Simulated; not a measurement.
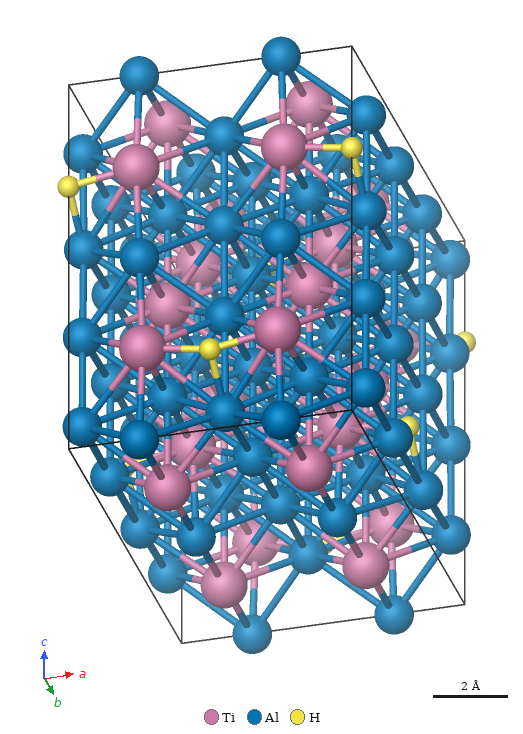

View from a general direction, drawn as a ball-and-stick model. The edges of the conventional unit cell are marked. Cell: a = 7.959 Å, b = 11.256 Å, c = 11.256 Å, α = 90.00°, β = 90.00°, γ = 90.00°.

What can be read from this drawing?

Formula: Ti₄Al₁₂H. The atoms follow space group Fmm2 (No. 42); the Bravais lattice is face-centred orthorhombic. The cell comprises 4 formula units: 16 Ti, 48 Al, 4 H. Each H has two Ti and two Al (about 1.9 Å to Ti, 1.9 Å to Al). Ti takes two kinds of site: 8d with twelve Al and one H (about 2.8 to 2.9 Å to Al, 1.9 Å to H); 8b with twelve Al in a cuboctahedral arrangement at about 2.7 to 2.8 Å. With all contacts inside bonding distance counted, the coordination numbers are Al 12 to 13 (mean 12.2). The bonds build a three-dimensional framework.

The model was built from a structure listed in the Materials Project, repeated into a supercell with a point defect put in. Later steps of the study changed the cell or its atoms. It was run through an electronic-structure code as a DFT input.

Run time: the PBE path search behind this (17 atoms in its input) needed 5.1 min of wall time on 4 threads of Intel Xeon at 2.5 GHz (Skylake/Cascade Lake), with a peak memory of 2.4 GiB. The host was shared, so the time is rough. The program was a development build.
